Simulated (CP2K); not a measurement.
# A series of single points on TlBr

System: TlBr (Fm-3m, 2 atoms in the cell).
Method: Kohn-Sham DFT of a periodic cell, PBE, GTH-PBE with UZH-TZVP basis, no spin polarisation (CP2K 2026.2).

The 6 runs differ only in the geometry, by an even scaling of the cell at fixed fractional positions. The structure derives from a Materials Project entry.

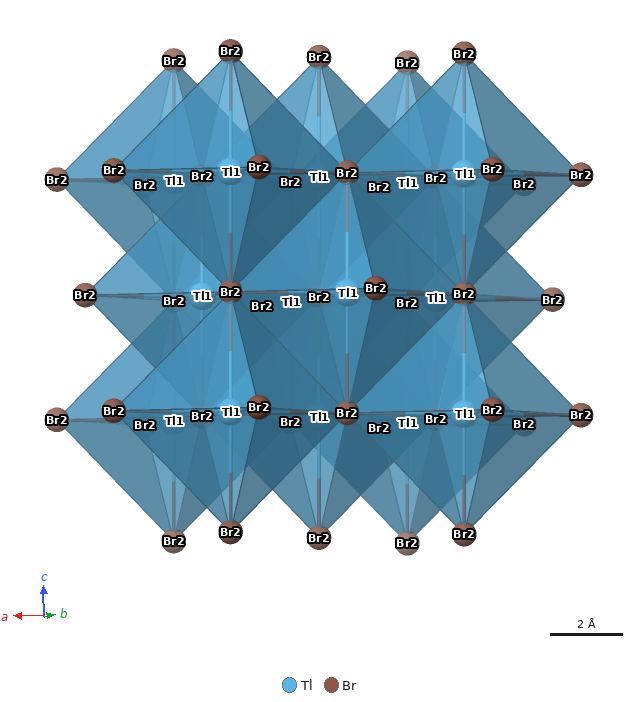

Figure 1. The structure of run 4 (polyhedral view of the cell 4 times as large as that of the calculation, set on its symmetry axes, seen at an oblique angle; polyhedra are completed across the faces of the cell; atoms are numbered from 1 in the order of the input).

## Input of run 4
```
&GLOBAL
  PROJECT tlbr_eos
  RUN_TYPE ENERGY_FORCE
  PRINT_LEVEL LOW
&END GLOBAL
&FORCE_EVAL
  METHOD QS
  STRESS_TENSOR ANALYTICAL
  &DFT
    BASIS_SET_FILE_NAME BASIS_MOLOPT_UZH
    POTENTIAL_FILE_NAME POTENTIAL_UZH
    WFN_RESTART_FILE_NAME previous-RESTART.kp
    &MGRID
      CUTOFF 450
      REL_CUTOFF 60
      NGRIDS 5
    &END MGRID
    &QS
      METHOD GPW
      EPS_DEFAULT 1.0E-10
    &END QS
    &KPOINTS
      SCHEME MONKHORST-PACK 7 7 7
      GAMMA_CENTERED T
      SYMMETRY T
      SYMMETRY_BACKEND SPGLIB
    &END KPOINTS
    &SCF
      SCF_GUESS RESTART
      EPS_SCF 1.0E-6
      MAX_SCF 100
      ADDED_MOS 10
      CHOLESKY OFF
      EPS_EIGVAL 1.0E-7
      &DIAGONALIZATION ON
        ALGORITHM STANDARD
      &END DIAGONALIZATION
      &MIXING ON
        METHOD BROYDEN_MIXING
        ALPHA 0.4
        BETA 1.5
        NBUFFER 8
      &END MIXING
      &SMEAR ON
        METHOD FERMI_DIRAC
        ELECTRONIC_TEMPERATURE [K] 580.226
      &END SMEAR
    &END SCF
    &XC
      &XC_FUNCTIONAL
        &GGA_X_PBE
        &END GGA_X_PBE
        &GGA_C_PBE
        &END GGA_C_PBE
      &END XC_FUNCTIONAL
    &END XC
    &PRINT
      &KPOINTS ON
      &END KPOINTS
      &MULLIKEN ON
      &END MULLIKEN
      &MO ON
        ENERGIES T
        OCCUPATION_NUMBERS T
        &EACH
          QS_SCF 0
        &END EACH
        ADD_LAST NUMERIC
      &END MO
    &END PRINT
  &END DFT
  &SUBSYS
    &CELL
      A 4.7576621028 0.0000000000 0.0000000000
      B 2.3788310514 4.1202562436 0.0000000000
      C 2.3788310514 1.3734187479 3.8846148401
      PERIODIC XYZ
    &END CELL
    &COORD
      Tl  0.0000000000 0.0000000000 0.0000000000
      Br  4.7576621028 2.7468374957 1.9423074200
    &END COORD
    &KIND Tl
      BASIS_SET TZVP-MOLOPT-PBE-GTH-q13
      POTENTIAL GTH-PBE-q13
    &END KIND
    &KIND Br
      BASIS_SET TZVP-MOLOPT-PBE-GTH-q7
      POTENTIAL GTH-PBE-q7
    &END KIND
    &PRINT
      &ATOMIC_COORDINATES ON
      &END ATOMIC_COORDINATES
      &CELL ON
      &END CELL
    &END PRINT
  &END SUBSYS
  &PRINT
    &FORCES ON
    &END FORCES
    &STRESS_TENSOR ON
    &END STRESS_TENSOR
  &END PRINT
&END FORCE_EVAL
```

Command:
```bash
OMP_NUM_THREADS=1 cp2k.psmp -i tlbr_eos.inp -o tlbr_eos.out
```

Lattice vectors (Å) and fractional positions of run 4:
```
   4.757662    0.000000    0.000000
   2.378831    4.120256    0.000000
   2.378831    1.373419    3.884615
Tl  0.000000  0.000000  0.000000
Br  0.500000  0.500000  0.500000
```

Run 5 differs from it as follows:
```diff
-      A 4.7576621028 0.0000000000 0.0000000000
-      B 2.3788310514 4.1202562436 0.0000000000
-      C 2.3788310514 1.3734187479 3.8846148401
+      A 4.7885568782 0.0000000000 0.0000000000
+      B 2.3942784391 4.1470119039 0.0000000000
+      C 2.3942784391 1.3823373013 3.9098403186
-      Br  4.7576621028 2.7468374957 1.9423074200
+      Br  4.7885568782 2.7646746026 1.9549201593
```

## Results, with one run withheld

| run | volume per atom (Å³) | free energy per atom, from the lowest run given (meV) | pressure (GPa) | gap on the mesh (eV) |
| --- | --- | --- | --- | --- |
| 1 | 35.088 | 24.08 | 2.20 | 2.22 |
| 2 | 35.835 | 15.08 | 1.67 | 2.28 |
| 3 | 36.582 | 8.38 | 1.21 | 2.34 |
| 4 | 38.075 | 0.92 | 0.42 | 2.45 |
| 5 | 38.821 | ? | ? | ? |
| 6 | 39.568 | 0.00 | −0.20 | 2.55 |

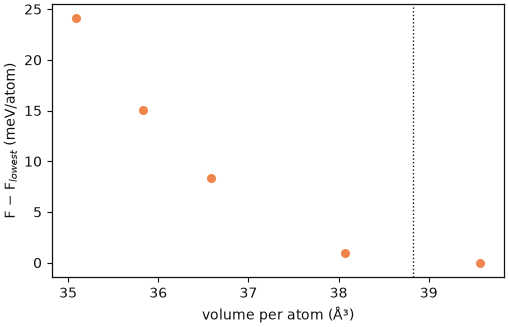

Figure 2. Free energy per atom of the runs given; the dotted line marks run 5.

Estimate the energy of run 5 from the others.

A cubic polynomial in V^(−2/3) (the Birch–Murnaghan form), fitted to the 5 runs given, misses them by under 0.01 meV per atom. With x = V^(−2/3) − 0.09011 Å⁻², it reads F = 5.7306 + 3791.1 x + 6.0271e+05 x² + 3.1382e+06 x³ (meV per atom). At run 5 it gives −0.27 meV per atom, and the run itself gives −0.27. The slope of the fit gives a pressure −dF/dV of 0.09 GPa there, and the run prints 0.09 GPa. The fit has its minimum at 39.047 Å³ per atom, where V d²F/dV² gives 15.8 GPa: the bulk modulus at this level, since symmetry fixes the shape and the positions. The gap on the mesh goes, without turning, from 2.22 eV in run 1 to 2.55 eV in run 6; run 5 has 2.50 eV. These are gaps of this functional on this mesh, which can miss the band edges; they aren't the measured gap.

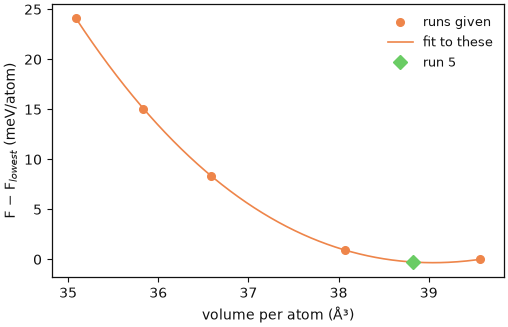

Figure 3. The fit and the withheld run.

## Some lines of the output (run 5)
```
[...]
 CELL_REF| Volume [angstrom^3]:                                        77.642400
                        Smear method:                                FERMI_DIRAC
  Step     Update method      Time    Convergence         Total energy    Change
  Fermi energy:                                                 0.09797380100585
  Total energy:                                               -63.39462104988689
  Total energy (extrapolated to T->0):                        -63.39462104988686
 MO| E(Fermi):            0.097974 a.u.          2.666003 eV
 MO| Band gap:            0.199949 a.u.          5.440890 eV
 MO| Band gap:            0.248055 a.u.          6.749927 eV
 MO| Band gap:            0.242575 a.u.          6.600798 eV
 MO| Band gap:            0.174481 a.u.          4.747860 eV
 MO| Band gap:            0.152469 a.u.          4.148894 eV
 MO| Band gap:            0.203940 a.u.          5.549497 eV
 MO| Band gap:            0.170488 a.u.          4.639221 eV
```

Notes: Spin–orbit coupling is left out, which matters for Tl.

Run times: 6 timed runs behind this (PBE single point; inputs of 2 atoms) took 31 to 43 s of wall time each (median 40 s), on one thread of Arm Neoverse V1. The hosts were shared with other jobs, which can slow a run.
